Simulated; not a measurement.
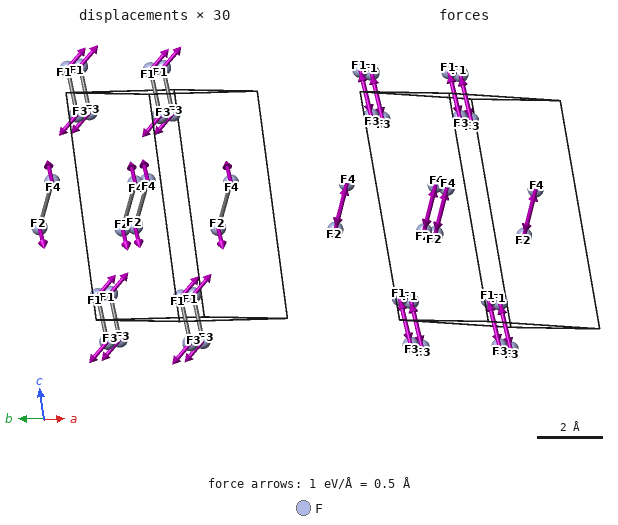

Left: a symmetric starting cell of F, with purple arrows for the displacements applied to it (without the part that the change of the cell carries along). Right: the displaced structure with the computed forces. Besides, the cell is strained by +7.4 % along [3 0 −2], +6.8 % along b, −5.2 % roughly along [1 0 1] (volume +8.8 %). The picture is a ball-and-stick view of the conventional cell (2 times the calculation's cell), repeated 1 × 2 × 1 with one cell outlined, seen from a free direction. Lengths and directions refer to the drawn axes.

Computed with DFT PBEsol, scalar-relativistic, plane waves, PAW. Set-up: plane-wave cutoff 420 eV; k-point mesh 10 × 10 × 4; occupations gaussian; smearing width 0.02 eV; no spin polarisation.

Where do the forces point?

Atoms are displaced by 0.03 Å relative to the cell: F1 0.03 Å along [2 −3 2]. No relaxation follows. The starting cell wasn't computed here and needn't be at equilibrium, so pressure and forces aren't due to the change alone. Near-neighbour distances before and after: F–F 1.488 → 1.514 Å. The space group stays C2/c (No. 15). The pressure is −6.7 GPa (not all of it need come from the change, since the unchanged cell can be under pressure at this level too). The principal stresses (compression positive) are 0.1 GPa along a, −1.7 GPa along b, −18.4 GPa along [1 0 3]. The largest forces, 2.9 eV/Å, act on F1, F2, F3 and F4; on F1 it points along [−1 −2 −3]. The forces point partly back against the displacements (cosine −0.58).

The PBEsol single point behind this (4 atoms in its input) took 10 s of wall time on one thread (processor not recorded). Launch command: `dft run input.yaml --threads 1 --pin off --max-ram 1331MiB --backend cpu --events-out ev --progress --plain --runs-dir out`. The program was a development build.
